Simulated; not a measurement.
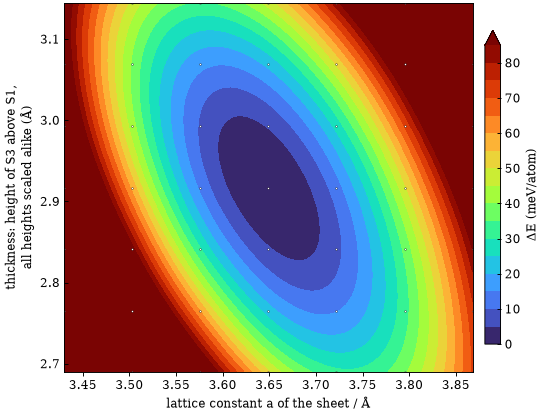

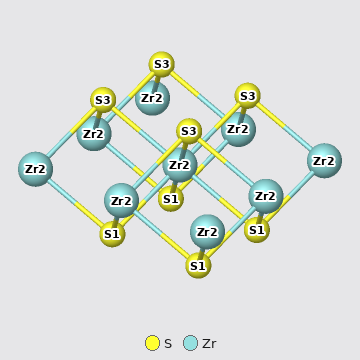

Energy landscape of a two-dimensional sheet of ZrS₂ (3 atoms in the cell). The lattice constant and the thickness of a sheet are varied, nothing relaxed. The first coordinate is: lattice constant a of the sheet (both vectors scaled alike); the second: thickness: height of S3 above S1, all heights scaled alike. The scan uses a 7 × 7 grid. Points are written as (first, second). Energies are in meV/atom, from the lowest grid point. Theory: DFT PBE+D3(BJ), scalar-relativistic, plane waves, PAW. Settings: cutoff 420 eV, k-mesh 9×9×1, gaussian smearing 0.02 eV, no spin polarisation.

Drawn: filled contours, dots at the grid points, one colour for all values above the top of the scale. Between grid points the surface is interpolated. The second picture is the structure at the lowest point.

**Describe this landscape.**

The lowest grid point is at (3.649 Å, 2.917 Å). It is the only kind of minimum in the scanned range. The highest grid point, (3.430 Å, 2.690 Å), lies 313 meV/atom above the lowest. Round the minimum the valley is strongly tilted: raising the first coordinate shifts the best value of the second coordinate downwards (coupling k₁₂/√(k₁₁k₂₂) about 0.6).

Grid values (meV/atom):

```
second ↓, first →  3.430  3.503  3.576  3.649  3.722  3.795  3.868
            3.145     92     48     35     47     83    139    212
            3.069     94     39     16     21     50    100    168
            2.993    108     42      9      5     27     70    133
            2.917    137     58     14      0     13     49    105
            2.841    181     87     30      6      9     36     85
            2.765    240    131     60     22     15     33     74
            2.690    313    187    101     51     31     39     71
```

The input of one point:

```yaml
crystal:
  lattice:
    - [3.649, 0.0, 0.0]
    - [-1.8245, 3.1601266984, 0.0]
    - [0.0, 0.0, 31.8416303012]
  atoms:
    - { symbol: S, position: [0.6666666667, 0.3333333333, 0.4541951845] }
    - { symbol: Zr, position: [0.0, 0.0, 0.5] }
    - { symbol: S, position: [0.3333333333, 0.6666666667, 0.5458048155] }
  periodic: [true, true, false]
basis:
  ecutwfc: 420
kpoints:
  mp_grid: { grid: [9, 9, 1] }
hamiltonian:
  xc: pbe
  pseudopotentials: { kind: paw, paw: { folder: soft_1 } }
  dispersion: d3bj
scf:
  occupations: { method: gaussian, width: 0.02 }
output:
  forces: true
  stress: true
  eigenvalues: true
  write_density: true
  write_potential: true
  elf: true
  volumetric_format: npy
```

Time for the 49 points that were run: 5 min on 1 thread of Arm Neoverse V1, with other jobs on the host.
